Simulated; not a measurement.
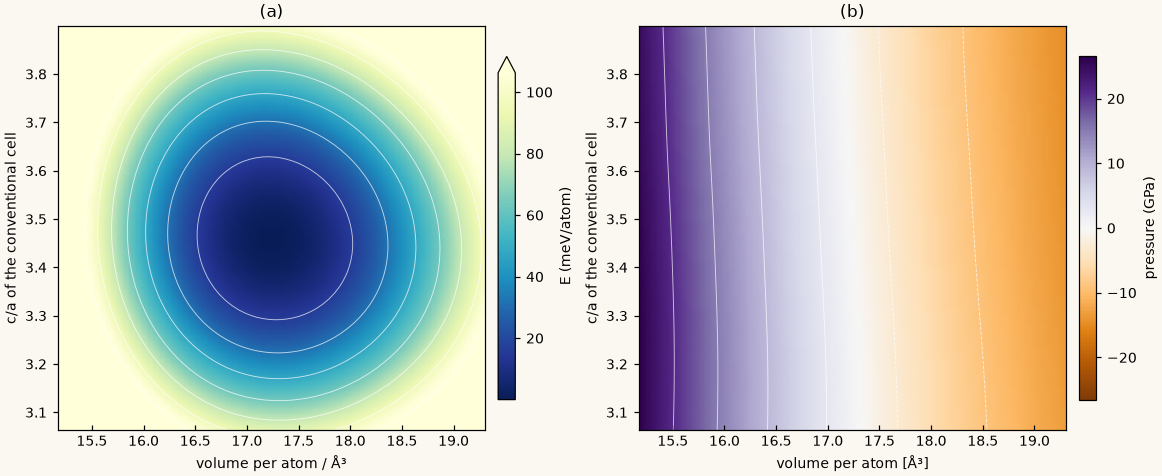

TaS₂ (P6_3/mmc, No. 194; 6 atoms in the cell). 
- The energy is mapped over volume and the cell's shape.
- The first coordinate is: volume per atom; the second: c/a of the conventional cell.
- Nothing is relaxed (fractional coordinates fixed).
- The scan uses an 11 × 11 grid.
- Points are written as (first, second).
- All energies are given in meV/atom relative to the lowest grid point.
- Level of theory: DFT PBEsol+D3(BJ), scalar-relativistic, plane waves, PAW. Settings: cutoff 420 eV, k-mesh 15×15×4 in the order of the run's cell vectors, gaussian smearing 0.15 eV, no spin polarisation.

Panel (a) is the energy and panel (b) the computed pressure on the same grid.

Drawn: a smooth colour map with a few white contour lines, one colour for all values above the top of the scale. Between grid points the surface is interpolated.

**How does the pressure vary over the map, and what is it at the lowest grid point?**

It runs from −14.6 GPa at (19.307 Å³, 3.899) to 26.5 GPa at (15.169 Å³, 3.215). At the lowest grid point, (17.238 Å³, 3.456), it is 0.0 GPa. The pressure is minus the slope of the energy with volume, so it vanishes at the true minimum, which need not be a grid point.

Timing: the run behind this (6 atoms in its input) took 14 min on 4 threads of Arm Neoverse N1. The command was `dft run input.yaml --threads 4 --pin off --max-ram 8192MiB --backend cpu --events-out ev --progress --plain --runs-dir out`. The host was shared, so the time is rough. The program was a development build.
